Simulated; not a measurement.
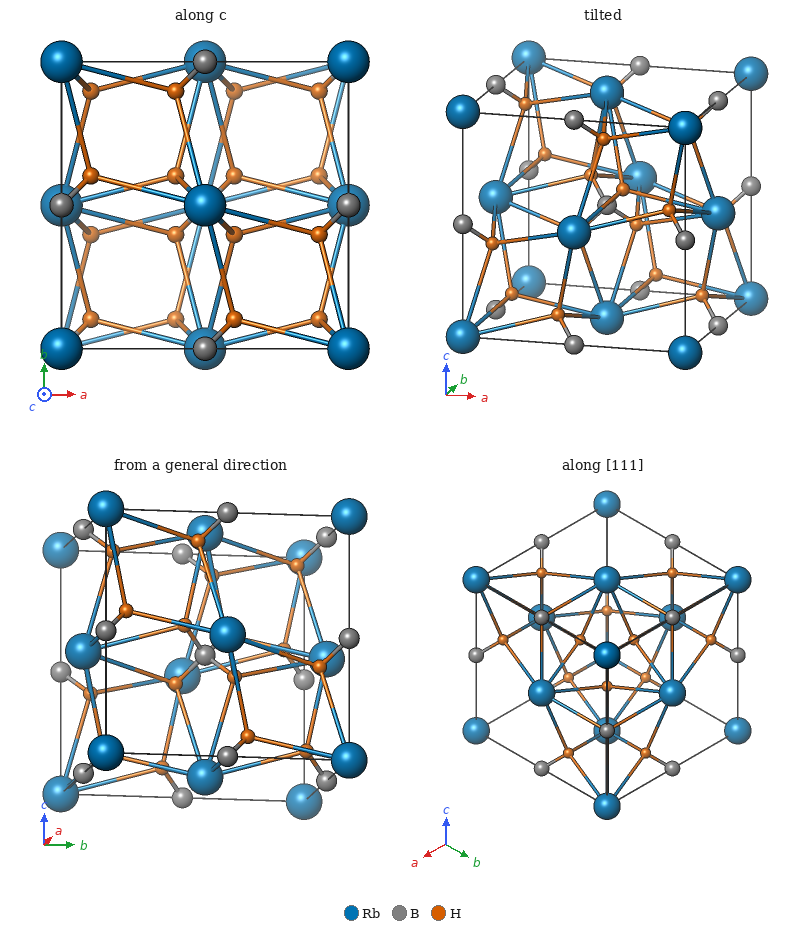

This ball-and-stick model is shown along the c axis, slightly off an axis, from a general direction and along [111]. The lines enclose the conventional unit cell; boundary atoms appear with their images.

Lattice: a = 6.906 Å, b = 6.906 Å, c = 6.906 Å, α = 90.00°, β = 90.00°, γ = 90.00°.

Treated as bonds: B–H up to 1.45 Å, H–Rb up to 3.36 Å (cut-off distances).

Question: Read off the composition.

Answer: RbBH4. The cell holds 4 Rb, 4 B, 16 H, counting shared atoms by their share.

Question: State the lattice type.

Answer: Face-centred cubic.

Question: Which atoms are bonded to H?

Answer: Three Rb and one B in a distorted tetrahedral arrangement (about 2.9 Å to Rb, 1.2 Å to B).

The structure comes from a structure listed in the Materials Project. Earlier steps of the study may have refined or changed the cell and positions. It was run through an electronic-structure code as a DFT input.

Cost: the PBE single point behind this (6 atoms in its input) took 16 s of wall time on one thread (processor not recorded). The command was `dft run input.yaml --threads 1 --pin off --max-ram 1331MiB --backend cpu --events-out ev --progress --plain --runs-dir out`. The program was a development build.
